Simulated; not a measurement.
Consider ZnFe₃C.

Space group Pm-3m; spin-polarised. Net moment 4.1 μB in the 5-atom cell of the calculation; other magnetic orders weren't tried. The cell comes from a database of computed structures, not from a measurement.

```xyz
5
Lattice="3.7729 0.0000 0.0000 0.0000 3.7729 0.0000 0.0000 0.0000 3.7729" Properties=species:S:1:pos:R:3 pbc="T T T"
Zn    0.0000    0.0000    0.0000
Fe    1.8864    0.0000    1.8864
Fe    0.0000    1.8864    1.8864
Fe    1.8864    1.8864    0.0000
C     1.8864    1.8864    1.8864
```

All numbers below come from an electronic-structure code, DFT PBE, scalar-relativistic, plane waves, PAW.

> What makes up the frontier states of this crystal?

The calculation finds no gap at the Fermi level. The states at the Fermi level: Fe 3d (95 %) by Löwdin projection on a minimal orbital set; in space Fe about 95 %, Zn little and C little.

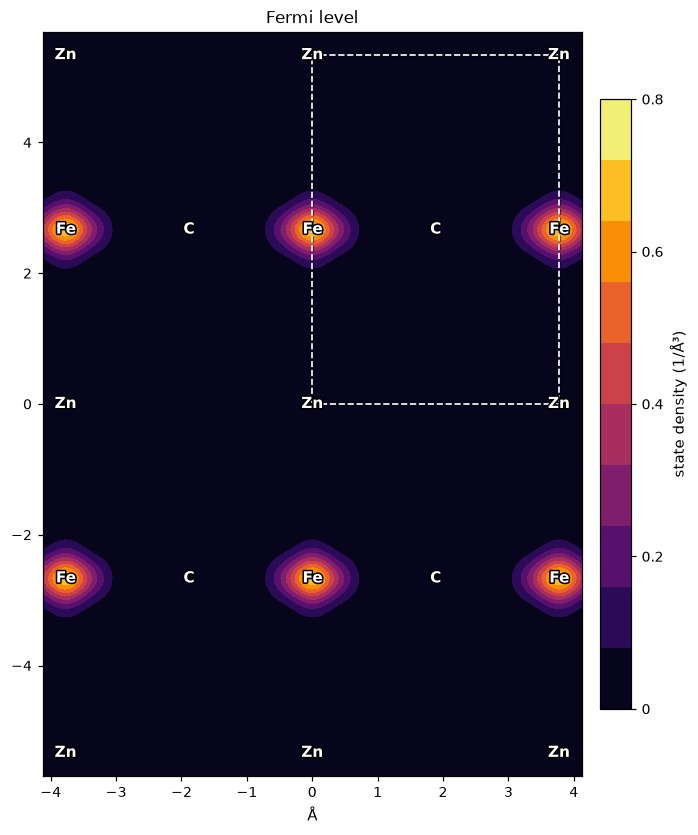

Computed densities of these states (window −0.25 to +0.25 eV about the Fermi level) on the (101) plane of the conventional cell.

In a PAW calculation such maps are meaningful between the atoms, not at the nuclei.

Cost of the run: 14 s on 2 threads of Arm Neoverse N1, on a shared host, peak memory 0.5 GiB.
